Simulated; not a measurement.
## Single-point calculation, with input and output: HfS$_{2}$

The run: single-point calculation of HfS$_{2}$ (slab, 6 atoms in the cell). Method and program: DFT PBE+D3(BJ), scalar-relativistic, plane waves, PAW, PAW set soft_1, no spin polarisation.

The structure derives from a Materials Project entry.

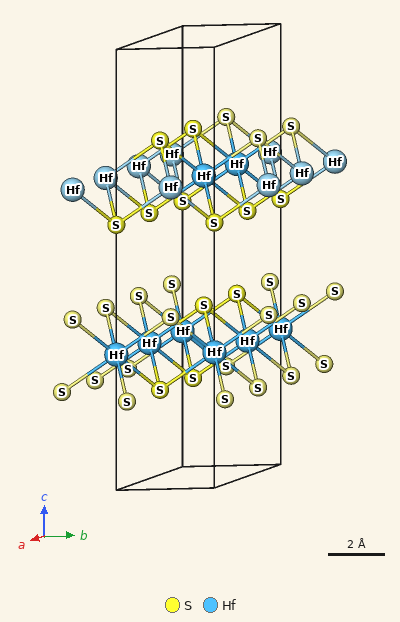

The structure (ball-and-stick view of the 2 × 1 repeat of the cell, with the vacuum cut short, seen slightly off an axis; neighbours outside the cell are drawn fainter).

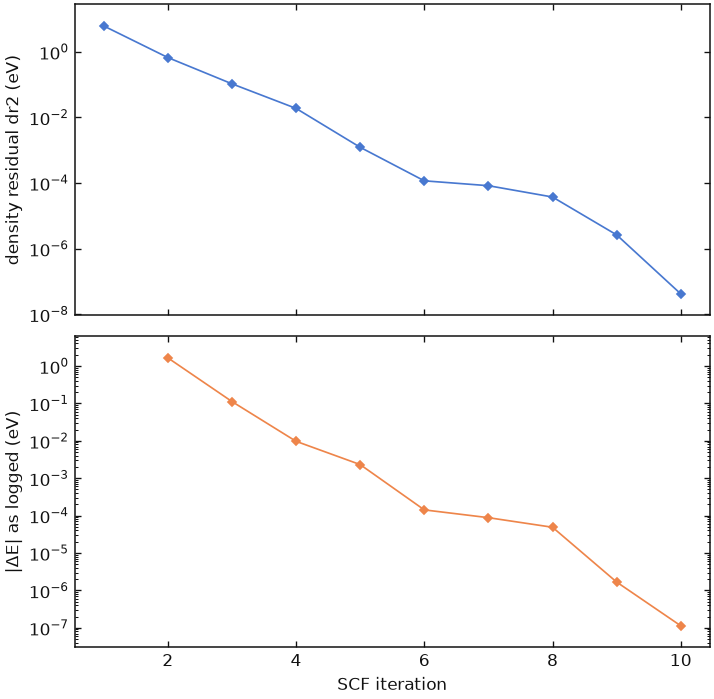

Convergence of the self-consistent field: density residual dr2 and size of the energy change against the SCF iteration. The residual falls at every step.

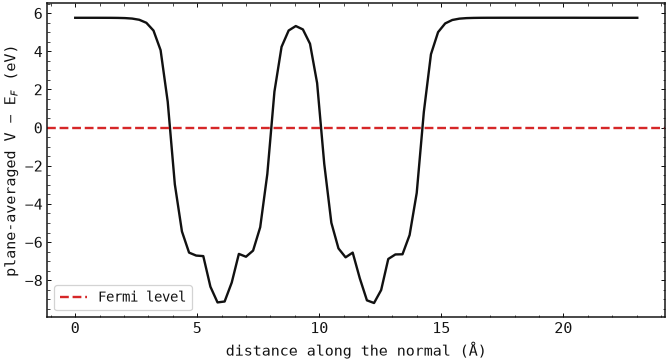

Plane average of the electrostatic potential energy of an electron across the cell, from the Fermi level. The vacuum level lies 5.76 eV above the Fermi level.

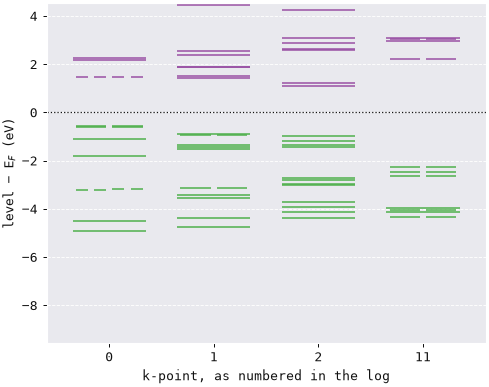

Kohn–Sham levels near the Fermi level (dotted) at the few k-points that the log prints; levels within 0.02 eV of each other stand side by side. Among these points the highest filled and lowest empty levels are 1.65 eV apart; the gap on the full mesh, 1.13 eV, has an edge at a point that isn't printed.

These pictures come from the run below.

Input
```yaml
crystal:
  lattice:
    - [3.6183523043, 0.0, 0.0]
    - [-1.8091761521, 3.1335850153, 0.0]
    - [0.0, 0.0, 23.3215601229]
  atoms:
    - { symbol: S, position: [0.6666666667, 0.3333333333, 0.1929545012] }
    - { symbol: Hf, position: [0.0, 0.0, 0.2553598473] }
    - { symbol: S, position: [0.3333333333, 0.6666666667, 0.3177651933] }
    - { symbol: S, position: [1.0, 1.0, 0.4588363731] }
    - { symbol: Hf, position: [0.3333333333, 0.6666666667, 0.5212417192] }
    - { symbol: S, position: [0.6666666667, 1.3333333333, 0.5836470653] }
basis:
  ecutwfc: 420
kpoints:
  mp_grid: { grid: [9, 9, 1] }
hamiltonian:
  xc: pbe
  pseudopotentials: { kind: paw, paw: { folder: soft_1 } }
  dispersion: d3bj
scf:
  occupations: { method: gaussian, width: 0.05 }
output:
  forces: true
  eigenvalues: true
efield:
  axis: 3
  dipole_correction: true
  ramp_width: 0.04
```

Run as:
```bash
dft run input.yaml --threads 1 --pin off --max-ram 3072MiB --backend cpu --events-out ev --progress --plain --runs-dir out
```

The program's output
```
Engine: dft, aarch64-unknown-linux-gnu
Pseudopotentials: kind: paw
Pseudopotential: S, paw, valence charge 6, recommended cutoff 420 eV (normal), [file]
Pseudopotential: Hf, paw, valence charge 26, recommended cutoff 420 eV (normal), [file]
Functional definition: PBE
  parameter kappa = 0.804
  parameter beta = 0.06672455060314922
  exchange = pbe_x(kappa = kappa, mu = beta*pi^2/3)
  correlation = pbe_c(beta = beta)
Crystal: 6 atoms, lattice volume = 264.430 Å³
Basis set: ecut = 420 eV, 5093 PW (Γ), exchange–correlation on 50×50×320 points (8 copies of the dense FFT grid, shifted against one another)
Bands: 46, of which v1, the nominal top of the filled ones, is band 38 counted from 1 (37 counted from 0)
Symmetry: 6 space group operations
k-points: 12 of 81 (time reversal used)
Non-local potential: S, projectors of the file, l = 0: 2, l = 1: 2, l = 2: 1
Non-local potential: Hf, projectors of the file, l = 0: 3, l = 1: 2, l = 2: 2, l = 3: 3
PAW form: soft (Blöchl's): semilocal exchange-correlation on the pseudo side does not see the compensation charge
PAW one-centre angular grid: S, 110 points (default); XC on 64 Gauss nodes
PAW one-centre angular grid: Hf, 590 points (default); XC on 64 Gauss nodes
Initial density: superposition of atomic densities (neutral atoms: chi_scale 0, normalization atom)
Initial wavefunctions: pseudopotential atomic-orbital guess
Functional: x = pbe(κ = 0.804, μ = 0.2195149727645171), c = pbe(β = 0.06672455060314922)
SCF iter   1: F=—  HF=-35065.453594 eV  |F-HF|=—  |Δ(HF+E_count)|=         —  Δρ=3.79e-2  dr2=6.10e0  ethr=3.10e-3  p=0.000 e·Å  D=1.36e-6 V/Å  ΔV_dip=-0.00 eV  dr2_dipole=6.90e-8  V_vac-E_F(+/−)=6.78/6.78 eV  ⟨swp⟩=9.6  Hψ=2614  notcnv=0  defer=1
efield: sawtooth ramp at fractional position 0.8683 (placed from the atoms, in the widest stretch of the axis that holds none; the zero of the levels goes with the place), width 0.0400; the density the first Hamiltonian is built on has a dipole p = 0.000 e·Å; the dipole correction subtracts the counter field D = 1.36e-6 V/Å, which shifts the + side's vacuum level by -0.00 eV against the − side's; the planar-averaged density in the ramp window peaks in size at 2.3e-6 e/Å³
preconditioner: auto → Resta (q_TF=auto, 2.216 Å⁻¹)  ε∞=3.3  [insulator: Δε(μ)=2.079 eV  Ē_g=11.541 eV  σ=0.050 eV  W_gap=1.00  n_scr=58 (ndim 8)  ℏωp=17.7 eV  f_vac=0.480  D(μ)=0.00/eV (n_scr^D=0)  ε∞_Penn≈3.3  vacuum switching on, ρ_ref=9.7e-3 e/Å³]
SCF iter   2: F=—  HF=-35063.801242 eV  |F-HF|=—  |Δ(HF+E_count)|=    1.65e0  Δρ=1.52e-2  dr2=6.64e-1  ethr=3.10e-3  p=0.000 e·Å  D=3.83e-5 V/Å  ΔV_dip=-0.00 eV  dr2_dipole=5.22e-8  V_vac-E_F(+/−)=6.44/6.44 eV  ⟨swp⟩=3.7  Hψ=1206  notcnv=0  defer=28
SCF iter   3: F=—  HF=-35063.688919 eV  |F-HF|=—  |Δ(HF+E_count)|=   1.12e-1  Δρ=6.80e-3  dr2=1.05e-1  ethr=8.74e-4  p=-0.000 e·Å  D=-2.13e-5 V/Å  ΔV_dip=0.00 eV  dr2_dipole=4.24e-8  V_vac-E_F(+/−)=6.01/6.01 eV  ⟨swp⟩=2.1  Hψ=934  notcnv=0  defer=28
SCF iter   4: F=—  HF=-35063.679237 eV  |F-HF|=—  |Δ(HF+E_count)|=   9.68e-3  Δρ=3.31e-3  dr2=1.87e-2  ethr=1.38e-4  p=0.000 e·Å  D=1.59e-5 V/Å  ΔV_dip=-0.00 eV  dr2_dipole=2.46e-8  V_vac-E_F(+/−)=5.90/5.90 eV  ⟨swp⟩=3.0  Hψ=1079  notcnv=0  defer=28
SCF iter   5: F=—  HF=-35063.681545 eV  |F-HF|=—  |Δ(HF+E_count)|=   2.31e-3  Δρ=6.86e-4  dr2=1.22e-3  ethr=2.47e-5  p=-0.000 e·Å  D=-2.27e-5 V/Å  ΔV_dip=0.00 eV  dr2_dipole=3.22e-8  V_vac-E_F(+/−)=5.81/5.81 eV  ⟨swp⟩=2.1  Hψ=858  notcnv=0  defer=28
SCF iter   6: F=—  HF=-35063.681687 eV  |F-HF|=—  |Δ(HF+E_count)|=   1.42e-4  Δρ=1.94e-4  dr2=1.16e-4  ethr=1.60e-6  p=0.000 e·Å  D=1.84e-5 V/Å  ΔV_dip=-0.00 eV  dr2_dipole=2.46e-8  V_vac-E_F(+/−)=5.78/5.78 eV  ⟨swp⟩=2.3  Hψ=1026  notcnv=0  defer=28
SCF iter   7: F=—  HF=-35063.681775 eV  |F-HF|=—  |Δ(HF+E_count)|=   8.79e-5  Δρ=8.62e-5  dr2=8.24e-5  ethr=1.52e-7  p=-0.000 e·Å  D=-3.18e-5 V/Å  ΔV_dip=0.00 eV  dr2_dipole=7.66e-8  V_vac-E_F(+/−)=5.77/5.76 eV  ⟨swp⟩=2.3  Hψ=907  notcnv=0  defer=28
SCF iter   8: F=—  HF=-35063.681824 eV  |F-HF|=—  |Δ(HF+E_count)|=   4.87e-5  Δρ=4.73e-5  dr2=3.72e-5  ethr=1.08e-7  p=0.000 e·Å  D=2.50e-5 V/Å  ΔV_dip=-0.00 eV  dr2_dipole=4.27e-8  V_vac-E_F(+/−)=5.77/5.77 eV  ⟨swp⟩=2.0  Hψ=682  notcnv=0  defer=28
SCF iter   9: F=—  HF=-35063.681822 eV  |F-HF|=—  |Δ(HF+E_count)|=   1.67e-6  Δρ=1.34e-5  dr2=2.61e-6  ethr=4.90e-8  p=0.000 e·Å  D=4.86e-6 V/Å  ΔV_dip=-0.00 eV  dr2_dipole=1.22e-9  V_vac-E_F(+/−)=5.76/5.76 eV  ⟨swp⟩=2.0  Hψ=598  notcnv=0  defer=28
SCF iter  10: F=-35063.681822 eV  HF=-35063.681822 eV  |F-HF|=2.70e-8  |Δ(HF+E_count)|=   1.13e-7  Δρ=2.41e-6  dr2=4.15e-8  ethr=1.32e-10  p=0.000 e·Å  D=6.97e-6 V/Å  ΔV_dip=-0.00 eV  dr2_dipole=2.79e-9  V_vac-E_F(+/−)=5.76/5.76 eV  ⟨swp⟩=15.9  Hψ=3340  notcnv=0
SCF 1 converged in 10 iterations: F = -35063.681822 eV  dr2 = 4.15e-8
  greatest PAW one-centre occupation: 0.999 electrons in one spin orbital (limit 2), on the Hf atom at site 1 (counted from 0), in its partial waves of l = 0
SCF converged after 10 iterations
Free energy (F): -35063.681822 eV
Harris-Foulkes:  -35063.681822 eV  (|F-HF|=2.70e-8)
Internal energy: -35063.681822 eV  (E = F + TS)
E sigma→0 (E₀):  -35063.681822 eV
Fermi energy:    1.686548 eV
Dipole field:    D = -0.000055 V/Å  (p = -0.000080 e·Å, saw-weighted, corrected)
Work function:   Φ+ = 5.7612 eV   Φ− = 5.7599 eV
Levels:          The Fermi level and band energies are counted from a zero that moves with the ramp; work functions are not
--- Per-component energies (eV) ---
  E_band       = -1013.708095
  E_kinetic    = 1232.218349
  E_local      = -67405.547324  (includes V_loc(G=0)·N_el)
  E_nonlocal   = 260.104526
  E_hartree    = 32948.112195
  E_xc         = -887.737874
  E_vxc        = -838.997545  (∫ρ·V_xc dr)
  E_paw        = -17829.622595  (= ΣΔE_a)
  E_vpaw       = -157.680749  (= ΣTr[D̂ρ^β])
  E_aug_tail   = 0.000163  (compensation charges beyond the density's cutoff)
  E_efield     = 0.000000  (sawtooth field / dipole correction)
  E_vefield    = 0.000000  (∫n·V_field dr)
  E_ewald      = 16620.402637
  E_disp       = -1.611899  (pairwise vdW)
  E_smearing   = -0.000000  (= −TS)
  E_closure    = 0.000000  (closes the sum)
  Σ components = -35063.681822   (vs F -35063.681822, Δ=0.00e0)
--- Forces (eV/Å), atoms counted from 1 ---
  atom   1  S     -0.00000000     0.00000000     0.00932825
  atom   2  Hf     0.00000000    -0.00000000     0.04211434
  atom   3  S      0.00000000    -0.00000000     0.02989364
  atom   4  S     -0.00000000     0.00000000    -0.02981379
  atom   5  Hf    -0.00000000     0.00000000    -0.04220942
  atom   6  S      0.00000000    -0.00000000    -0.00927377
  max |Σ_I F_I| component: 3.93e-5 eV/Å
--- Band table (eV; the first three rows and the last of 12) ---
  k-point 0: bands = ["-60.8467", "-60.8466", "-29.4982", "-29.4981", "-29.3862", "-29.3862", "-29.3861", "-29.3861", "-11.8162", "-11.7475", "-10.9800", "-10.9566", "-10.7785", "-10.7784", "-10.7572", "-10.7572", "-10.7571", "-10.7571", "-10.7494", "-10.7494", "-10.7492", "-10.7492", "-10.7377", "-10.7376", "-10.2199", "-10.1268", "-3.2409", "-2.8347", "-1.5197", "-1.5197", "-1.5057", "-1.5057", "-0.1326", "0.5663", "1.0834", "1.0834", "1.1245", "1.1245", "3.1604", "3.1604", "3.1698", "3.1698", "3.8455", "3.9314", "6.4630", "6.7657"]
  k-point 1: bands = ["-60.8459", "-60.8458", "-29.4936", "-29.4935", "-29.4100", "-29.4099", "-29.3916", "-29.3914", "-11.6805", "-11.6130", "-10.9661", "-10.9446", "-10.7773", "-10.7771", "-10.7556", "-10.7555", "-10.7520", "-10.7517", "-10.7497", "-10.7496", "-10.7484", "-10.7479", "-10.7405", "-10.7404", "-10.2358", "-10.1496", "-3.0790", "-2.6906", "-1.8478", "-1.7555", "-1.4494", "-1.4313", "0.1757", "0.2477", "0.3182", "0.7527", "0.7534", "0.8009", "3.1357", "3.1797", "3.5698", "3.5923", "4.0865", "4.2477", "6.1588", "6.2640"]
  k-point 2: bands = ["-60.8439", "-60.8438", "-29.4825", "-29.4824", "-29.4691", "-29.4689", "-29.4050", "-29.4049", "-11.3363", "-11.2768", "-10.9269", "-10.9104", "-10.7740", "-10.7739", "-10.7550", "-10.7549", "-10.7520", "-10.7519", "-10.7509", "-10.7508", "-10.7465", "-10.7464", "-10.7122", "-10.7064", "-10.2749", "-10.2065", "-2.7110", "-2.4475", "-2.2301", "-2.0421", "-1.3126", "-1.2843", "-1.1004", "-1.0299", "0.2650", "0.3189", "0.4880", "0.7142", "2.7792", "2.9010", "4.2744", "4.3082", "4.5542", "4.7750", "5.9558", "6.2758"]
  k-point 11: bands = ["-60.8391", "-60.8390", "-29.5242", "-29.5242", "-29.5241", "-29.5241", "-29.4537", "-29.4536", "-10.8507", "-10.8506", "-10.8486", "-10.8485", "-10.7663", "-10.7662", "-10.7643", "-10.7642", "-10.7575", "-10.7575", "-10.7574", "-10.7574", "-10.7411", "-10.7409", "-10.2077", "-10.2077", "-10.1971", "-10.1970", "-2.6665", "-2.6664", "-2.4431", "-2.3531", "-2.3529", "-2.2885", "-0.9611", "-0.9611", "-0.8002", "-0.7845", "-0.5645", "-0.5645", "3.9246", "3.9247", "4.6580", "4.7204", "4.7205", "4.7685", "6.6890", "7.0410"]
```

Summary

| quantity | value |
| --- | --- |
| outcome | converged |
| electrons treated | 76 |
| free energy | −35063.6818 eV |
| vacuum level above the Fermi level, top face | 5.76 eV |
| vacuum level above the Fermi level, bottom face | 5.76 eV |
| Fermi energy | 1.687 eV |
| gap on the k-point mesh | 1.13 eV |
| vacuum level above the Fermi level (upper face) | 5.76 eV |
| largest force (length of the vector) | 0.042 eV/Å |
| hardware | 1 thread of Arm Neoverse N1, 98 GiB of memory available, shared host |
| wall time | 32 s |
| peak memory | 0.45 GiB |

Notes

Spin–orbit coupling is left out, which matters for Hf.
